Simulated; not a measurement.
Geometry relaxation of BaTiO$_{3}$ (part 1 of 2)

System: BaTiO$_{3}$ (R3m, 5 atoms in the cell).
Method: DFT PBEsol, scalar-relativistic, plane waves, PAW, no spin polarisation.

The structure derives from an entry of the Crystallography Open Database. Figures and captions count atoms from 1; the log counts them from 0 in places.

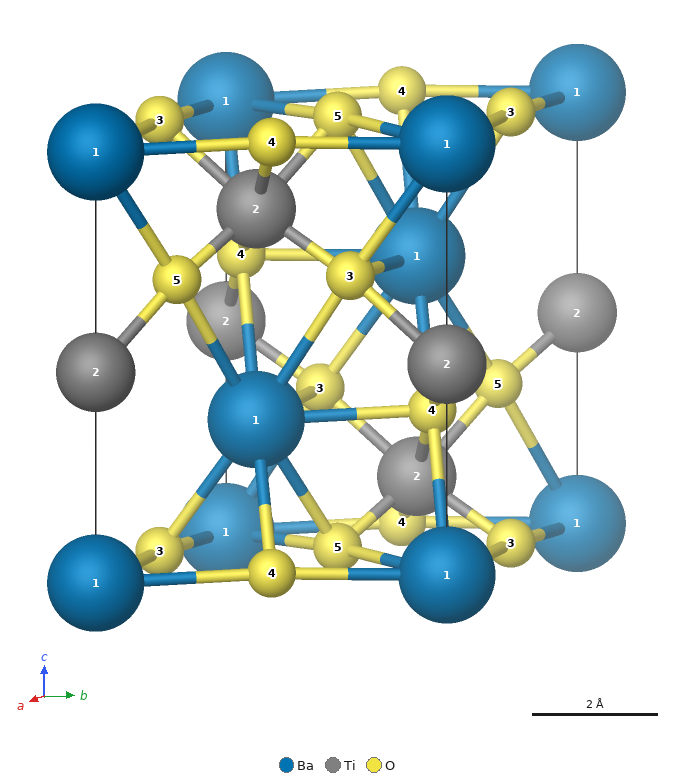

*The starting structure (ball-and-stick view of the cell 3 times as large as that of the calculation, set on its symmetry axes, seen slightly off an axis; atoms are numbered from 1 in the order of the input).*

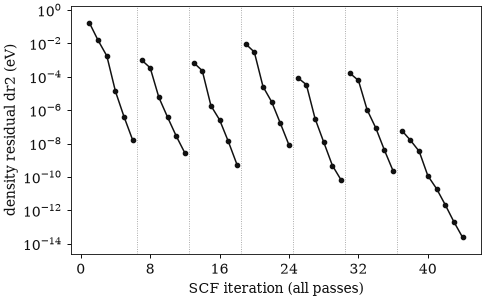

*Convergence of the self-consistent field: density residual dr2 against the SCF iteration. The dotted lines part the SCF passes of the relaxation: geometry steps, rejected trials and re-solves on a re-selected basis.*

The 7 passes take 6 to 8 iterations each, 44 in all.

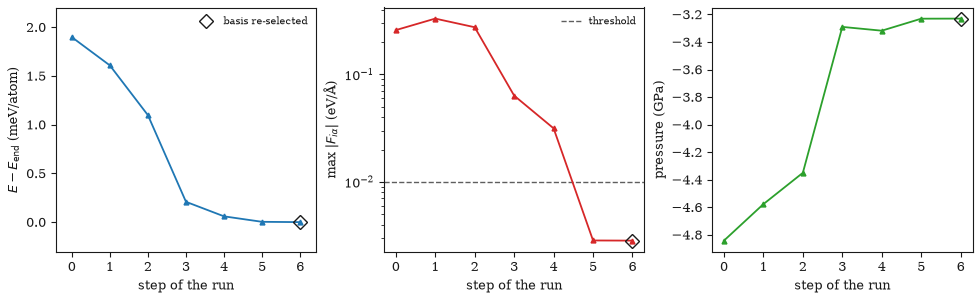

*Progress of the relaxation, step by step (the first geometry is step 0 here and step 1 in the log).*

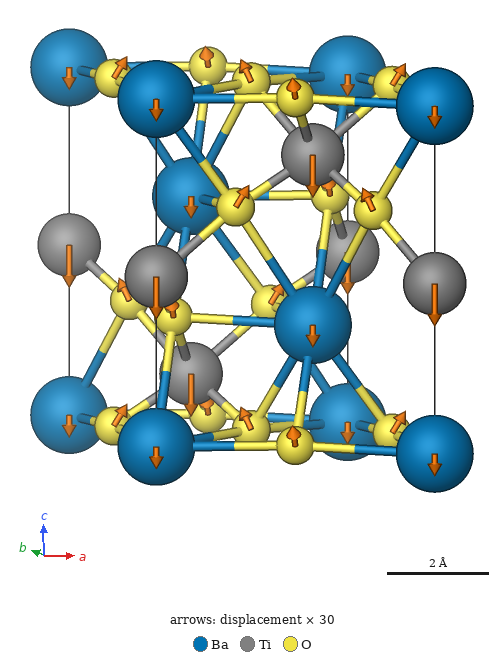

*The starting structure with the displacements as orange arrows, magnified 30 times (ball-and-stick view of the cell 3 times as large as that of the calculation, set on its symmetry axes, seen slightly off an axis).*

Ti2 moves most relative to the cell: 0.029 Å. Largest moves by element: Ti 0.029 Å, O 0.018 Å, Ba 0.016 Å. The drawn cell changes at constant volume: a = b 5.690 → 5.685 Å (−0.1 %), c 6.994 → 7.006 Å (+0.2 %). Distances before and after: Ti2–O3 2.136 → 2.172 Å, Ba1–O3 2.921 → 2.944 Å. The space group stays R3m (No. 160). Over 5 geometry steps the energy falls by 1.9 meV per atom. Largest force component: 0.26 eV/Å at the start, 0.0028 eV/Å at the end. Pressure: −4.84 GPa at the start and −3.23 GPa at the end. A last SCF at the same geometry on a re-selected plane-wave basis shifts the energy by next to nothing (0.0 meV per atom). (Atoms are counted from 1 in the order of the input.)

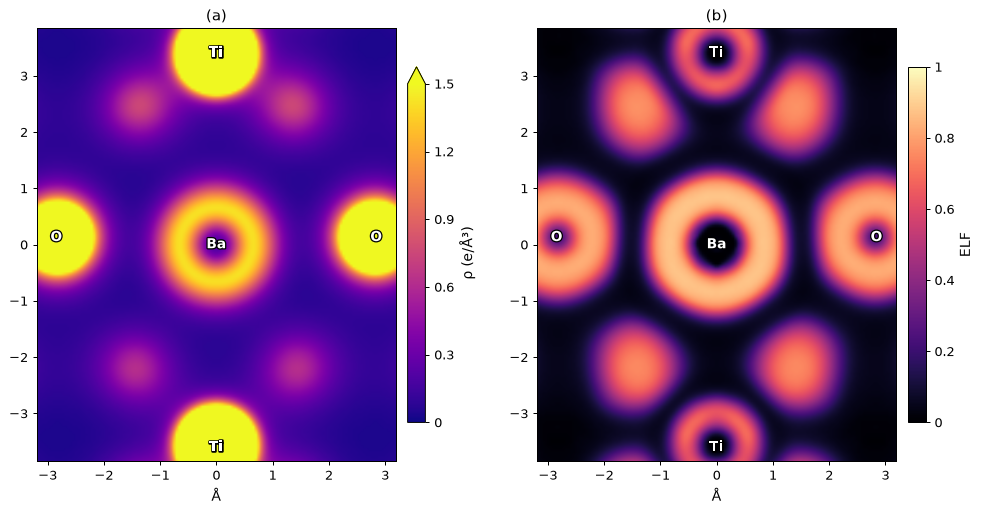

*(a) valence charge density (pseudo); (b) electron localisation function on the (010) plane of the conventional cell.*

Away from the nuclei the density in this plane falls to 0.04 e/Å³ at its lowest. The strong features right at Ba and Ti lie inside the PAW spheres (semicore, d or f shells) and say nothing about bonding. In a PAW calculation such maps are meaningful between the atoms, not at the nuclei.

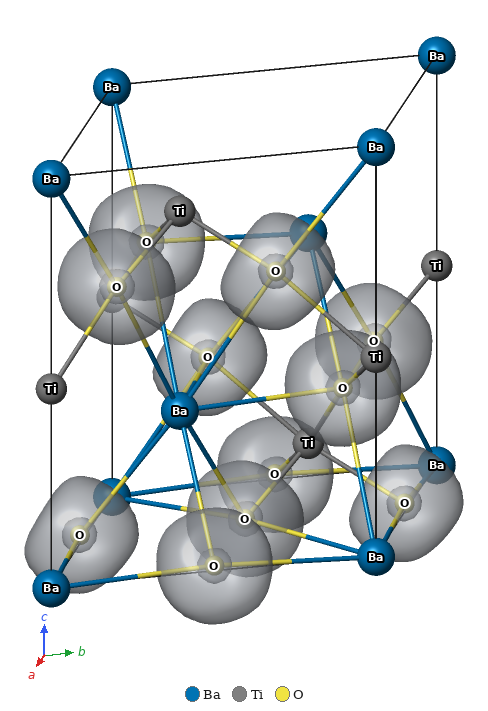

*Isosurface of the ELF at 0.6 (grey), seen slightly off an axis. Core shells and regions of very low density are left out. Sticks mark near contacts. The outline is the cell set on symmetry axes.*

Profiles from the grid: Ti–O (1.87 Å): the ELF is about 0.25 at the midpoint. Ba–O (2.77 Å): the ELF is about 0.15 at the midpoint, which marks ionic bonding with no shared pair.

These pictures come from the run below.

The input:
```yaml
crystal:
  lattice:
    - [2.8451683007, 1.6426586843, 2.3311829118]
    - [-2.8451683007, 1.6426586843, 2.3311829118]
    - [0.0, -3.2853173686, 2.3311829118]
  atoms:
    - { symbol: Ba, position: [-0.0023475528, -0.0023475528, -0.0023475528] }
    - { symbol: Ti, position: [0.4866171494, 0.4866171494, 0.4866171494] }
    - { symbol: O, position: [0.5095496334, 0.5095496334, 0.0158311366] }
    - { symbol: O, position: [0.0158311366, 0.5095496334, 0.5095496334] }
    - { symbol: O, position: [0.5095496334, 0.0158311366, 0.5095496334] }
basis:
  ecutwfc: 420
kpoints:
  mp_grid: { grid: [9, 9, 9] }
hamiltonian:
  xc: pbesol
scf:
  occupations: { method: gaussian, width: 0.02 }
output:
  forces: true
  stress: true
  eigenvalues: true
  write_density: true
  write_potential: true
  elf: true
  volumetric_format: npy
relax:
  adjacent_minimum: "off"
  f_tol: 0.01
  max_steps: 30
  cell: { stress_tol: 0.1, fix: [volume] }
```

Run as:
```bash
dft run input.yaml --threads 2 --pin off --max-ram 5120MiB --backend cpu --events-out ev --progress --plain --runs-dir out
```

The program's output:
```
Engine: dft, x86_64-unknown-linux-gnu
Pseudopotentials: kind: paw
Pseudopotential: Ba, paw, valence charge 10, recommended cutoff 420 eV (normal), Ba.paw
Pseudopotential: Ti, paw, valence charge 12, recommended cutoff 420 eV (normal), Ti.paw
Pseudopotential: O, paw, valence charge 6, recommended cutoff 420 eV (normal), O.paw
Functional definition: PBEsol
  exchange = pbesol_x
  correlation = pbesol_c
Crystal: 5 atoms, lattice volume = 65.371 Å³
Basis set: ecut = 420 eV, 1309 PW (Γ), exchange–correlation on 54×54×54 points (8 copies of the dense FFT grid, shifted against one another)
Bands: 25, of which v1, the nominal top of the filled ones, is band 20 counted from 1 (19 counted from 0)
Symmetry: 6 space group operations
Space group: R3m (ITA 160), of the structure as read, at distance tolerance 4.0e-5 Å
k-points: 85 of 729 (time reversal used)
Non-local potential: Ba, projectors of the file, l = 0: 3, l = 1: 2, l = 2: 2, l = 3: 2
Non-local potential: Ti, projectors of the file, l = 0: 3, l = 1: 2, l = 2: 3, l = 3: 1
Non-local potential: O, projectors of the file, l = 0: 2, l = 1: 2, l = 2: 1
PAW form: soft (Blöchl's): semilocal exchange-correlation on the pseudo side does not see the compensation charge
PAW frozen core: Ba, regenerated for the run's functional, and the local potential with it (the file was generated under x = pbe(κ = 0.804, μ = 0.2195149727645171), c = pbe(β = 0.06672455060314922))
PAW frozen core: Ti, regenerated for the run's functional, and the local potential with it (the file was generated under x = pbe(κ = 0.804, μ = 0.2195149727645171), c = pbe(β = 0.06672455060314922))
PAW frozen core: O, regenerated for the run's functional, and the local potential with it (the file was generated under x = pbe(κ = 0.804, μ = 0.2195149727645171), c = pbe(β = 0.06672455060314922))
PAW one-centre angular grid: Ba, 194 points (default); XC on 64 Gauss nodes
PAW one-centre angular grid: Ti, 590 points (default); XC on 64 Gauss nodes
PAW one-centre angular grid: O, 110 points (default); XC on 64 Gauss nodes
Initial density: superposition of atomic densities (neutral atoms: chi_scale 0, normalization atom), corrected by the library's trained network
Initial wavefunctions: pseudopotential atomic-orbital guess
Functional: x = pbesol(κ = 0.804, μ = 0.12345679012345678), c = pbesol(β = 0.046)
SCF iter   1: F=—  HF=-10027.490277 eV  |F-HF|=—  |Δ(HF+E_count)|=         —  Δρ=1.71e-2  dr2=1.67e-1  ethr=1.77e-3  ⟨swp⟩=6.2  Hψ=10731  notcnv=0
preconditioner: auto → Resta (q_TF=auto, 2.514 Å⁻¹)  ε∞=5.8  [insulator: Δε(μ)=2.101 eV  Ē_g=11.901 eV  σ=0.020 eV  W_gap=1.00  n_scr=18 (ndim 8)  ℏωp=26.0 eV  f_vac=0.000  D(μ)=0.00/eV (n_scr^D=0)  ε∞_Penn≈5.8]
SCF iter   2: F=—  HF=-10027.456681 eV  |F-HF|=—  |Δ(HF+E_count)|=   3.36e-2  Δρ=4.33e-3  dr2=1.50e-2  ethr=4.18e-4  ⟨swp⟩=2.6  Hψ=4098  notcnv=0  defer=85
SCF iter   3: F=—  HF=-10027.454916 eV  |F-HF|=—  |Δ(HF+E_count)|=   1.77e-3  Δρ=1.48e-3  dr2=1.78e-3  ethr=3.75e-5  ⟨swp⟩=2.0  Hψ=3158  notcnv=0  defer=85
SCF iter   4: F=—  HF=-10027.454690 eV  |F-HF|=—  |Δ(HF+E_count)|=   2.26e-4  Δρ=1.39e-4  dr2=1.31e-5  ethr=4.45e-6  ⟨swp⟩=2.0  Hψ=3926  notcnv=0  defer=85
SCF iter   5: F=—  HF=-10027.454414 eV  |F-HF|=—  |Δ(HF+E_count)|=   2.76e-4  Δρ=2.36e-5  dr2=3.81e-7  ethr=3.29e-8  ⟨swp⟩=2.0  Hψ=3551  notcnv=0  defer=85
SCF iter   6: F=-10027.454414 eV  HF=-10027.454414 eV  |F-HF|=2.41e-9  |Δ(HF+E_count)|=   1.80e-7  Δρ=5.53e-6  dr2=1.52e-8  ethr=2.50e-10  ⟨swp⟩=13.6  Hψ=17313  notcnv=0
SCF 1 converged in 6 iterations: F = -10027.454414 eV  dr2 = 1.52e-8
  greatest PAW one-centre occupation: 0.999 electrons in one spin orbital (limit 2), on the Ti atom at site 1 (counted from 0), in its partial waves of l = 0
relax step   1: F+E_penalty+E_count = -10027.45441417 eV  Δ(F+E_penalty+E_count) = +0.000e0 eV  max|allowed force component| = 2.586e-1 eV/Å  Δτ_max = 0.0000 Å  P = -4.842 GPa  Ω = 65.371 Å³  fix = [volume]  reactions: volume -4.842 GPa  (6 SCF iters, dr2 threshold 1.00e-7 eV, accepted)
Initial density: handed on by an earlier stage of this run
Initial wavefunctions: those handed on with the density
iter 1 solved again at ethr=2.41e-6 eV; its pass at ethr=3.10e-3 eV (dr2=9.66e-4 eV) is discarded
SCF iter   1: F=—  HF=-10027.456499 eV  |F-HF|=—  |Δ(HF+E_count)|=         —  Δρ=1.12e-3  dr2=1.02e-3  ethr=2.41e-6  ⟨swp⟩=2.0  Hψ=9850  notcnv=0
preconditioner: auto → Resta (q_TF=auto, 2.514 Å⁻¹)  ε∞=5.7  [insulator: Δε(μ)=2.291 eV  Ē_g=11.971 eV  σ=0.020 eV  W_gap=1.00  n_scr=18 (ndim 8)  ℏωp=26.0 eV  f_vac=0.000  D(μ)=0.00/eV (n_scr^D=0)  ε∞_Penn≈5.7]
SCF iter   2: F=—  HF=-10027.456267 eV  |F-HF|=—  |Δ(HF+E_count)|=   2.32e-4  Δρ=6.14e-4  dr2=3.42e-4  ethr=2.41e-6  ⟨swp⟩=1.9  Hψ=2506  notcnv=0
SCF iter   3: F=—  HF=-10027.455865 eV  |F-HF|=—  |Δ(HF+E_count)|=   4.02e-4  Δρ=9.09e-5  dr2=5.80e-6  ethr=8.55e-7  ⟨swp⟩=2.0  Hψ=3132  notcnv=0
iter 4 did not close the SCF: its close was put off for the readings that it lacked (scf_convergence_deferred on its scf_iter line)
SCF iter   4: F=-10027.455865 eV  HF=-10027.455865 eV  |F-HF|=4.56e-8  |Δ(HF+E_count)|=   1.17e-7  Δρ=2.85e-5  dr2=3.82e-7  ethr=1.45e-8  ⟨swp⟩=2.6  Hψ=3809  notcnv=0
iter 5 did not close the SCF: its close was put off for the readings that it lacked (scf_convergence_deferred on its scf_iter line)
SCF iter   5: F=-10027.455865 eV  HF=-10027.455865 eV  |F-HF|=5.08e-9  |Δ(HF+E_count)|=   1.30e-7  Δρ=7.46e-6  dr2=2.81e-8  ethr=9.55e-10  ⟨swp⟩=2.2  Hψ=3394  notcnv=0
SCF iter   6: F=-10027.455865 eV  HF=-10027.455865 eV  |F-HF|=5.57e-10  |Δ(HF+E_count)|=   5.96e-9  Δρ=2.48e-6  dr2=2.68e-9  ethr=7.04e-11  ⟨swp⟩=6.5  Hψ=13565  notcnv=0
SCF 2 converged in 6 iterations: F = -10027.455865 eV  dr2 = 2.68e-9
relax step   2: F+E_penalty+E_count = -10027.45586536 eV  Δ(F+E_penalty+E_count) = -1.451e-3 eV  max|allowed force component| = 3.311e-1 eV/Å  Δτ_max = 0.0142 Å  P = -4.577 GPa  Ω = 65.371 Å³  energy of the carried Pulay correction = +7.887e-17 eV  fix = [volume]  reactions: volume -4.577 GPa  (6 SCF iters, dr2 threshold 5.00e-7 eV, accepted)
iter 1 solved again at ethr=1.69e-6 eV; its pass at ethr=3.10e-3 eV (dr2=6.78e-4 eV) is discarded
SCF iter   1: F=—  HF=-10027.458909 eV  |F-HF|=—  |Δ(HF+E_count)|=         —  Δρ=8.81e-4  dr2=7.01e-4  ethr=1.69e-6  ⟨swp⟩=1.1  Hψ=9040  notcnv=0
preconditioner: auto → Resta (q_TF=auto, 2.514 Å⁻¹)  ε∞=5.7  [insulator: Δε(μ)=2.327 eV  Ē_g=11.989 eV  σ=0.020 eV  W_gap=1.00  n_scr=18 (ndim 8)  ℏωp=26.0 eV  f_vac=0.000  D(μ)=0.00/eV (n_scr^D=0)  ε∞_Penn≈5.7]
SCF iter   2: F=—  HF=-10027.458770 eV  |F-HF|=—  |Δ(HF+E_count)|=   1.39e-4  Δρ=4.81e-4  dr2=2.33e-4  ethr=1.69e-6  ⟨swp⟩=1.0  Hψ=2125  notcnv=0
SCF iter   3: F=—  HF=-10027.458418 eV  |F-HF|=—  |Δ(HF+E_count)|=   3.52e-4  Δρ=5.73e-5  dr2=1.85e-6  ethr=5.81e-7  ⟨swp⟩=2.2  Hψ=3038  notcnv=0
iter 4 did not close the SCF: its close was put off for the readings that it lacked (scf_convergence_deferred on its scf_iter line)
SCF iter   4: F=-10027.458418 eV  HF=-10027.458418 eV  |F-HF|=2.65e-8  |Δ(HF+E_count)|=   1.92e-8  Δρ=2.25e-5  dr2=2.61e-7  ethr=4.63e-9  ⟨swp⟩=2.2  Hψ=3574  notcnv=0
iter 5 did not close the SCF: its close was put off for the readings that it lacked (scf_convergence_deferred on its scf_iter line)
SCF iter   5: F=-10027.458418 eV  HF=-10027.458418 eV  |F-HF|=3.11e-9  |Δ(HF+E_count)|=   3.57e-8  Δρ=4.33e-6  dr2=1.35e-8  ethr=6.51e-10  ⟨swp⟩=2.6  Hψ=3793  notcnv=0
SCF iter   6: F=-10027.458418 eV  HF=-10027.458418 eV  |F-HF|=4.91e-11  |Δ(HF+E_count)|=   1.43e-9  Δρ=1.10e-6  dr2=5.52e-10  ethr=3.37e-11  ⟨swp⟩=6.3  Hψ=12746  notcnv=0
SCF 3 converged in 6 iterations: F = -10027.458418 eV  dr2 = 5.52e-10
relax step   3: F+E_penalty+E_count = -10027.45841779 eV  Δ(F+E_penalty+E_count) = -2.552e-3 eV  max|allowed force component| = 2.752e-1 eV/Å  Δτ_max = 0.0058 Å  P = -4.350 GPa  Ω = 65.371 Å³  energy of the carried Pulay correction = +1.577e-16 eV  fix = [volume]  reactions: volume -4.350 GPa  (6 SCF iters, dr2 threshold 5.00e-7 eV, accepted)
iter 1 solved again at ethr=2.26e-5 eV; its pass at ethr=3.10e-3 eV (dr2=9.06e-3 eV) is discarded
SCF iter   1: F=—  HF=-10027.465595 eV  |F-HF|=—  |Δ(HF+E_count)|=         —  Δρ=3.46e-3  dr2=9.34e-3  ethr=2.26e-5  ⟨swp⟩=1.1  Hψ=9448  notcnv=0
preconditioner: auto → Resta (q_TF=auto, 2.514 Å⁻¹)  ε∞=5.6  [insulator: Δε(μ)=2.471 eV  Ē_g=12.052 eV  σ=0.020 eV  W_gap=1.00  n_scr=18 (ndim 8)  ℏωp=26.0 eV  f_vac=0.000  D(μ)=0.00/eV (n_scr^D=0)  ε∞_Penn≈5.6]
SCF iter   2: F=—  HF=-10027.463864 eV  |F-HF|=—  |Δ(HF+E_count)|=   1.73e-3  Δρ=1.88e-3  dr2=3.03e-3  ethr=2.26e-5  ⟨swp⟩=2.0  Hψ=2552  notcnv=0
SCF iter   3: F=—  HF=-10027.463124 eV  |F-HF|=—  |Δ(HF+E_count)|=   7.40e-4  Δρ=2.00e-4  dr2=2.59e-5  ethr=7.59e-6  ⟨swp⟩=2.0  Hψ=3297  notcnv=0
SCF iter   4: F=—  HF=-10027.462863 eV  |F-HF|=—  |Δ(HF+E_count)|=   2.61e-4  Δρ=8.02e-5  dr2=3.14e-6  ethr=6.46e-8  ⟨swp⟩=2.0  Hψ=3821  notcnv=0
iter 5 did not close the SCF: its close was put off for the readings that it lacked (scf_convergence_deferred on its scf_iter line)
SCF iter   5: F=-10027.462863 eV  HF=-10027.462863 eV  |F-HF|=6.48e-8  |Δ(HF+E_count)|=   2.53e-7  Δρ=1.39e-5  dr2=1.64e-7  ethr=7.85e-9  ⟨swp⟩=2.9  Hψ=3958  notcnv=0
SCF iter   6: F=-10027.462863 eV  HF=-10027.462863 eV  |F-HF|=1.52e-9  |Δ(HF+E_count)|=   2.70e-9  Δρ=3.98e-6  dr2=8.02e-9  ethr=4.09e-10  ⟨swp⟩=7.0  Hψ=14611  notcnv=0
SCF 4 converged in 6 iterations: F = -10027.462863 eV  dr2 = 8.02e-9
```

Run time: the PBEsol fixed-volume relaxation behind this (5 atoms in its input) took 28 s (wall time) on 2 threads of Intel Xeon 6975P-C (Granite Rapids), with a peak memory of 0.48 GiB. The host was shared with other jobs. The program was a development build.
